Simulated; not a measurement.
# Single-point calculation of Ge

System: Ge (4 atoms in the cell).
Method: DFT, PBEsol, plane waves, PAW, no spin polarisation.

The structure derives from a Materials Project entry. Figures and captions count atoms from 1; the log counts them from 0 in places.

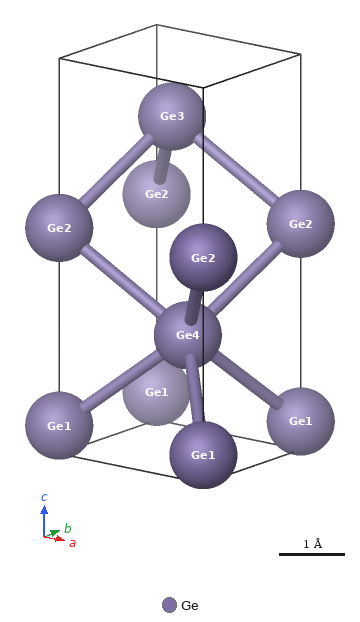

**Figure 1.** The structure (ball-and-stick view of the cell of the calculation, seen slightly off an axis; atoms are numbered from 1 in the order of the input). An atom can appear more than once, as a periodic image. Near neighbours in the periodic cell (some may lie outside the picture): Ge has 6 Ge at 2.69 Å.

Results in brief

```json
{"quantity": "outcome", "value": "converged"}
{"quantity": "space group (tolerance 0.01 Å)", "value": "P6₃/mmc (194)"}
{"quantity": "electrons treated", "value": "56"}
{"quantity": "free energy", "value": "−17013.1124 eV"}
{"quantity": "Fermi energy", "value": "10.286 eV"}
{"quantity": "gap on the k-point mesh", "value": "none (metallic)"}
{"quantity": "pressure", "value": "−0.01 GPa"}
{"quantity": "largest force (length of the vector)", "value": "under 0.001 eV/Å"}
{"quantity": "hardware", "value": "4 threads of Intel Xeon @ 2.50GHz (Skylake/Cascade Lake), 189 GiB of memory available, shared host"}
{"quantity": "wall time", "value": "6.4 s (CPU time 22 s)"}
{"quantity": "peak memory", "value": "0.52 GiB"}
```

Settings noted for this run: scf.mixing.preconditioner set to ldos. Warnings of the run: the structure was made exactly symmetric.

Input file
```yaml
crystal:
  lattice:
    - [3.7970528725, 0.0, 0.0]
    - [-1.8985264363, 3.2883442471, 0.0]
    - [0.0, 0.0, 6.249342533]
  atoms:
    - { symbol: Ge, position: [0.0, 0.0, 1.071148556] }
    - { symbol: Ge, position: [0.0, 0.0, 0.571148556] }
    - { symbol: Ge, position: [0.3333333333, 0.6666666667, 0.821151444] }
    - { symbol: Ge, position: [0.6666666667, 0.3333333333, 0.321151444] }
basis:
  ecutwfc: 420
kpoints:
  mp_grid: { grid: [12, 12, 8] }
hamiltonian:
  xc: pbesol
scf:
  occupations: { method: gaussian, width: 0.1 }
  mixing: { preconditioner: ldos }
output:
  forces: true
  eigenvalues: true
  stress: true
```

Command:
```bash
dft run input.yaml --threads 4 --pin off --max-ram 9216MiB --backend cpu --events-out ev --progress --plain --runs-dir out
```

What the program printed
```
Warning: the atoms were moved onto the symmetric positions of the space group found under crystal.symmetry.tolerance 1.0e-5 (fractional; no operation is sought that the atoms, as they stand in a round, miss by more than twice it, and no atom is moved by as much as it), and the run uses the moved positions. Before a round's move an operation carried an atom to 1.80e-5 Å from where it should land, the largest such distance. Atom 0 (counting from 0) moved farthest, by 9.02e-6 Å; the longest move in fractions of the cell, of whichever atom, is 0.14 of the tolerance, in 1 round. To run the atoms as typed, lower crystal.symmetry.tolerance until the operations that they miss are no longer found, or set crystal.symmetry.detect: false (a key that needs symmetry detection or time reversal refuses this as the deck is read). The positions used, in the order of the run's atom list: position: [0.0, 0.0, 1.07115]; position: [0.0, 0.0, 0.57115]; position: [0.3333333333333333, 0.6666666666666667, 0.82115]; position: [0.6666666666666667, 0.3333333333333333, 0.32115]; The lattice was moved too: crystal.lattice keeps the space group found at crystal.symmetry.tolerance 1.0e-5 only nearly: the operation that it misses by the most changes a squared length by the fraction 3.04e-11. The run uses the lattice that is a stretch of the typed one, with no rotation, onto the one that keeps every operation to a double's rounding (on a very oblique basis the stretch itself rounds by more); the deck's lattice vector that moved farthest moved by 2.89e-11 Å. To run the lattice as typed, set crystal.symmetry.detect: false, as for the atoms. crystal.lattice made exact, in Å and degrees: [[3.797052872501342, 2.8867503496716622e-11, 0.0], [-1.898526436275671, 3.288344247084404, 0.0], [0.0, 0.0, 6.249342533]]. Pasted over the deck's crystal.lattice, beside positions in fractional coordinates, it runs the same cell (given as lengths and angles, that cell in the form's own orientation, a rigid turn of the misfit's size from the one run here, for which a checkpoint.post_process_only pass over this run's state can be refused: where this run relaxes nothing, give such a pass this deck's own crystal.lattice, as typed; behind a relaxation, as crystal.lattice, the state's own cell, identity.cell in its checkpoint.json), and a matrix so pasted ends this notice, except on a very skew basis of the lattice, where the rounding of the pasted numbers themselves can read as a misfit: the cell is then moved again, and that move is told again. The lattice as run is in this notice's lattice.as_run_ang field (Run.prep()["deck_notices"] in Python, the deck_notice line of an events file, deck_notices of dft run --dry-run=json, or deck_notices in record.json in the deck's checkpoint.write directory).
Engine: dft, x86_64-unknown-linux-gnu
Pseudopotentials: kind: paw
Pseudopotential: Ge, paw, valence charge 14, recommended cutoff 420 eV (normal), Ge.paw
Functional definition: PBEsol
  exchange = pbesol_x
  correlation = pbesol_c
Crystal: 4 atoms, lattice volume = 78.029 Å³
Basis set: ecut = 420 eV, 1521 PW (Γ), exchange–correlation on 54×54×90 points (8 copies of the dense FFT grid, shifted against one another)
Bands: 34, of which v1, the nominal top of the filled ones, is band 28 counted from 1 (27 counted from 0)
Symmetry: 24 space group operations
Space group: P63/mmc (ITA 194), of the structure as read, at distance tolerance 4.3e-5 Å
k-points: 95 of 1152
Non-local potential: Ge, projectors of the file, l = 0: 2, l = 1: 2, l = 2: 3, l = 3: 1
PAW form: soft (Blöchl's): semilocal exchange-correlation on the pseudo side does not see the compensation charge
PAW frozen core: Ge, regenerated for the run's functional, and the local potential with it (the file was generated under x = pbe(κ = 0.804, μ = 0.2195149727645171), c = pbe(β = 0.06672455060314922))
PAW one-centre angular grid: Ge, 590 points (default); XC on 64 Gauss nodes
Initial density: superposition of atomic densities (neutral atoms: chi_scale 0, normalization atom), corrected by the library's trained network
Initial wavefunctions: pseudopotential atomic-orbital guess
Functional: x = pbesol(κ = 0.804, μ = 0.12345679012345678), c = pbesol(β = 0.046)
SCF iter   1: F=—  HF=-17013.115932 eV  |F-HF|=—  |Δ(HF+E_count)|=         —  Δρ=2.63e-3  dr2=5.78e-3  ethr=1.77e-3  ⟨swp⟩=5.5  Hψ=12069  notcnv=0  defer=9
SCF iter   2: F=—  HF=-17013.113313 eV  |F-HF|=—  |Δ(HF+E_count)|=   2.62e-3  Δρ=1.10e-3  dr2=4.83e-4  ethr=1.03e-5  ⟨swp⟩=2.0  Hψ=6642  notcnv=0  defer=9
SCF iter   3: F=—  HF=-17013.112576 eV  |F-HF|=—  |Δ(HF+E_count)|=   7.37e-4  Δρ=5.48e-4  dr2=1.37e-4  ethr=8.62e-7  ⟨swp⟩=2.0  Hψ=5755  notcnv=0  defer=9
SCF iter   4: F=—  HF=-17013.112428 eV  |F-HF|=—  |Δ(HF+E_count)|=   1.48e-4  Δρ=1.22e-4  dr2=8.14e-6  ethr=2.44e-7  ⟨swp⟩=2.0  Hψ=5749  notcnv=0  defer=9
SCF iter   5: F=—  HF=-17013.112419 eV  |F-HF|=—  |Δ(HF+E_count)|=   9.69e-6  Δρ=1.57e-5  dr2=1.45e-7  ethr=1.45e-8  ⟨swp⟩=2.0  Hψ=5752  notcnv=0  defer=9
SCF iter   6: F=-17013.112418 eV  HF=-17013.112418 eV  |F-HF|=4.62e-9  |Δ(HF+E_count)|=   1.06e-7  Δρ=1.87e-6  dr2=2.27e-9  ethr=1.79e-10  ⟨swp⟩=6.9  Hψ=11609  notcnv=0
SCF 1 converged in 6 iterations: F = -17013.112418 eV  dr2 = 2.27e-9
  greatest PAW one-centre occupation: 0.998 electrons in one spin orbital (limit 2), on the Ge atom at site 1 (counted from 0), in its partial waves of l = 2
```

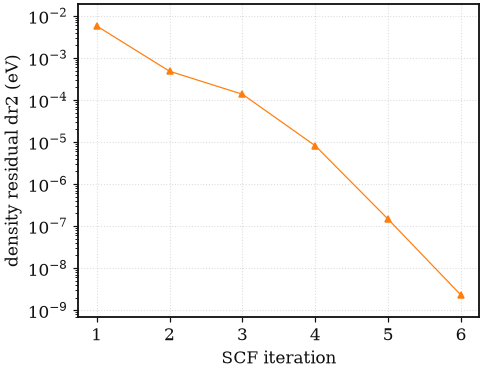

**Figure 2.** Convergence of the self-consistent field: density residual dr2 against the SCF iteration. The residual falls at every step.

```
SCF converged after 6 iterations
Free energy (F): -17013.112418 eV
Harris-Foulkes:  -17013.112418 eV  (|F-HF|=4.62e-9)
Internal energy: -17013.104830 eV  (E = F + TS)
E sigma→0 (E₀):  -17013.108624 eV
Entropy (-TS):   -0.007589 eV (-1.897 meV/atom)
Fermi energy:    10.286235 eV
--- Per-component energies (eV) ---
  E_band       = -492.972575
  E_kinetic    = 444.180313
  E_local      = -8899.470553  (includes V_loc(G=0)·N_el)
  E_nonlocal   = 1671.943932
  E_hartree    = 3893.034924
  E_xc         = -300.682755
  E_vxc        = -259.674475  (∫ρ·V_xc dr)
  E_paw        = -7907.233410  (= ΣΔE_a)
  E_vpaw       = -1236.026720  (= ΣTr[D̂ρ^β])
  E_aug_tail   = 0.001286  (compensation charges beyond the density's cutoff)
  E_ewald      = -5918.550313
  E_core_change = 3.671745  (= ΣΔE_core)
  E_smearing   = -0.007589  (= −TS)
  E_closure    = 0.000000  (closes the sum)
  Σ components = -17013.112418   (vs F -17013.112418, Δ=0.00e0)
--- Forces (eV/Å), atoms counted from 1 ---
  atom   1  Ge    -0.00000000     0.00000000     0.00000000
  atom   2  Ge     0.00000000     0.00000000     0.00000000
  atom   3  Ge     0.00000000     0.00000000     0.00000000
  atom   4  Ge    -0.00000000    -0.00000000     0.00000000
  max |Σ_I F_I| component: 5.55e-17 eV/Å
--- Stress (GPa, compression-positive) ---
       -0.007120      -0.000000       0.000000
       -0.000000      -0.007120       0.000000
        0.000000       0.000000      -0.016772
  P = ⅓ Tr σ = -0.0103 GPa (-0.103 kbar)
--- Band table (eV; the first three rows and the last of 95) ---
  k-point 0: bands = ["-14.4251", "-14.4251", "-14.4087", "-14.4087", "-14.3837", "-14.2785", "-14.2785", "-14.2747", "-14.2747", "-14.2707", "-14.2669", "-14.2669", "-14.2665", "-14.2665", "-14.2659", "-14.2174", "-14.1716", "-14.1716", "-14.1313", "-14.1313", "-2.8283", "0.8024", "1.0358", "9.2597", "9.8882", "9.8882", "10.8974", "11.5440", "11.5440", "12.5449", "13.0825", "13.0825", "14.7362", "15.3207"]
  k-point 1: bands = ["-14.4232", "-14.4232", "-14.4076", "-14.4076", "-14.3807", "-14.2926", "-14.2926", "-14.2911", "-14.2911", "-14.2851", "-14.2544", "-14.2544", "-14.2539", "-14.2489", "-14.2489", "-14.2180", "-14.1719", "-14.1719", "-14.1335", "-14.1335", "-2.7695", "0.0405", "1.9050", "8.8491", "9.9359", "9.9359", "10.9413", "11.4612", "11.4612", "12.4408", "13.1124", "13.1124", "14.8128", "15.1275"]
  k-point 2: bands = ["-14.4181", "-14.4181", "-14.4049", "-14.4049", "-14.3721", "-14.3113", "-14.3113", "-14.3071", "-14.3071", "-14.3035", "-14.2425", "-14.2394", "-14.2394", "-14.2305", "-14.2305", "-14.2196", "-14.1721", "-14.1721", "-14.1398", "-14.1398", "-2.5931", "-0.7155", "2.9800", "7.8631", "10.0765", "10.0765", "11.0684", "11.2333", "11.2333", "12.1806", "13.2268", "13.2268", "14.6954", "14.6954"]
  k-point 94: bands = ["-14.3836", "-14.3836", "-14.3473", "-14.3473", "-14.3184", "-14.3184", "-14.2927", "-14.2927", "-14.2825", "-14.2825", "-14.2773", "-14.2773", "-14.2486", "-14.2486", "-14.2309", "-14.2309", "-14.2029", "-14.2029", "-14.1975", "-14.1975", "1.6049", "1.6049", "1.9169", "1.9169", "5.3781", "5.3781", "9.5127", "9.5127", "11.1049", "11.1049", "12.1537", "12.1537", "17.2446", "17.2446"]
```
